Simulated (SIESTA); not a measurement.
# A series of single points on Ba

System: Ba (Im-3m, 1 atom in the cell).
Method: Kohn-Sham DFT of a periodic cell, PBE, PseudoDojo 0.4 standard, converted to PSML, no spin polarisation (SIESTA 5.4.2).

The 7 runs differ only in the geometry, by an even scaling of the cell at fixed fractional positions. The structure derives from an entry of the Crystallography Open Database.

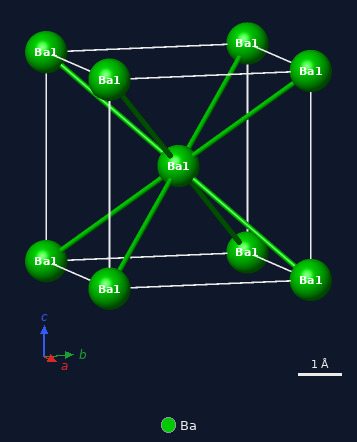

Figure 1. The structure of run 4 (ball-and-stick view of the cell 2 times as large as that of the calculation, set on its symmetry axes, seen slightly off an axis; atoms are numbered from 1 in the order of the input). An atom can appear more than once, as a periodic image.

## Input of run 4
```
SystemName                      Barium
SystemLabel                     Ba
NumberOfSpecies                 1
NumberOfAtoms                   1
%block ChemicalSpeciesLabel
  1  56 Ba
%endblock ChemicalSpeciesLabel

LatticeConstant                 1.0 Ang
%block LatticeVectors
    -2.5065000000     2.5065000000     2.5065000000
     2.5065000000    -2.5065000000     2.5065000000
     2.5065000000     2.5065000000    -2.5065000000
%endblock LatticeVectors
AtomicCoordinatesFormat         Ang
%block AtomicCoordinatesAndAtomicSpecies
     0.0000000000     0.0000000000     0.0000000000  1
%endblock AtomicCoordinatesAndAtomicSpecies

%block kgrid.MonkhorstPack
    8   0   0  0.0
    0   8   0  0.0
    0   0   8  0.0
%endblock kgrid.MonkhorstPack
XC.Functional                   GGA
XC.Authors                      PBE
PAO.BasisSize                   DZP
PAO.EnergyShift                 0.003 Ry
Mesh.Cutoff                     500 Ry
OccupationFunction              FD
ElectronicTemperature           0.05 eV
MaxSCFIterations                120
SCF.MustConverge                false
SCF.Mixer.Method                Pulay
SCF.Mixer.Weight                0.25
SCF.Mixer.History               8
SCF.DM.Tolerance                5.0e-05
SCF.H.Tolerance                 1.0e-03 eV
WriteForces                     true
Charge.Mulliken                 end
Charge.Hirshfeld                end
Charge.Voronoi                  end
SaveRho                         true
SaveElectrostaticPotential      true
%block PAO.Basis
  Ba 5
  n=5 0 2
    4.395 0.000
  n=6 0 2
    9.500 0.000
  n=5 1 2
    5.243 0.000
  n=6 1 1
    9.500
  n=5 2 1
    7.000
%endblock PAO.Basis
```

Command:
```bash
siesta < Ba.fdf > Ba.out 2>&1
```

Run 6 has the same physical settings and fractional positions; its lattice vectors (Å) are:
```
  -2.539484    2.539484    2.539484
   2.539484   -2.539484    2.539484
   2.539484    2.539484   -2.539484
```

## Results, with one run withheld

```tsv
run	volume per atom (Å³)	free energy per atom, from the lowest run given (meV)	pressure (GPa)
1	59.209	3.12	0.43
2	60.469	0.69	0.20
3	61.729	0.00	−0.01
4	62.989	0.81	−0.18
5	64.249	2.89	−0.34
6	65.508	?	?
7	66.768	10.41	−0.61
```

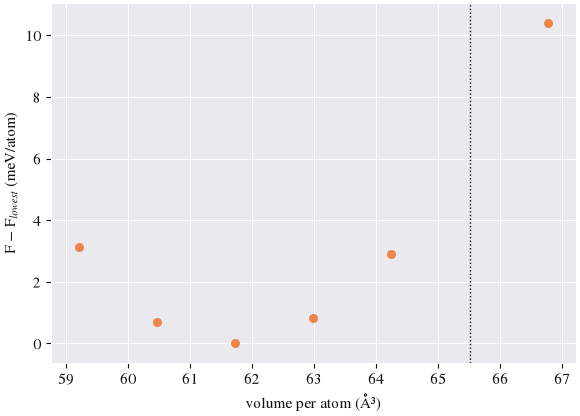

Figure 2. Free energy per atom of the runs given; the dotted line marks run 6.

Fit the runs given and predict run 6.

A cubic polynomial in V^(−2/3) (the Birch–Murnaghan form), fitted to the 6 runs given, misses them by at most 0.02 meV per atom. With x = V^(−2/3) − 0.06350 Å⁻², it reads F = 0.31552 − 1117.4 x + 9.6937e+05 x² + 1.1858e+07 x³ (meV per atom). At run 6 it gives 6.15 meV per atom, and the run itself gives 6.14. The slope of the fit gives a pressure −dF/dV of −0.48 GPa there, and the run prints −0.48 GPa. The fit has its minimum at 61.661 Å³ per atom, where V d²F/dV² gives 9.38 GPa: the bulk modulus at this level, since symmetry fixes the shape and the positions.

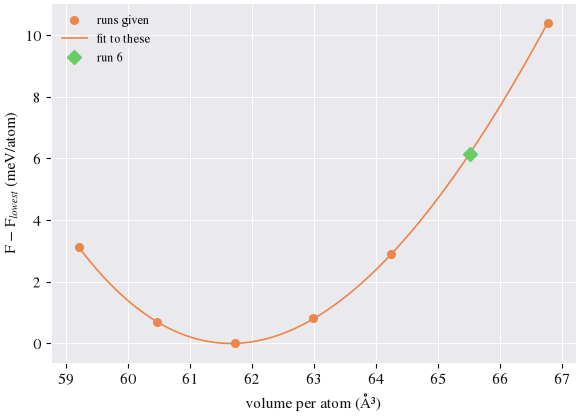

Figure 3. The fit and the withheld run.

## Some lines of the output (run 6)
```
[...]
outcell: Cell volume (Ang**3)        :     65.5083
stepf: Fermi-Dirac step function
siesta: Etot    =      -764.115181
siesta: FreeEng =      -764.124289
        iscf     Eharris(eV)        E_KS(eV)     FreeEng(eV)     dDmax    Ef(eV) dHmax(eV)
siesta: E_KS(eV) =             -764.1253
siesta: E_KS - E_eggbox =      -764.1253
siesta: Etot    =      -764.125349
siesta: FreeEng =      -764.134846
siesta:         Fermi =      -3.695891
siesta: Cell volume =         65.508319 Ang**3
    Orbital volume contribution        =           2.129731 eV
```

Notes: Points of doubt noted for this run: mulliken charges mean little with such far-reaching orbitals. With a small basis of atomic orbitals these values can differ much from converged plane-wave results.

Cost: 7 timed runs behind this (PBE single point) needed 32 to 40 s of wall time each (median 35 s), on one thread of Intel Xeon at 2.5 GHz (Skylake/Cascade Lake). The hosts were shared with other jobs.
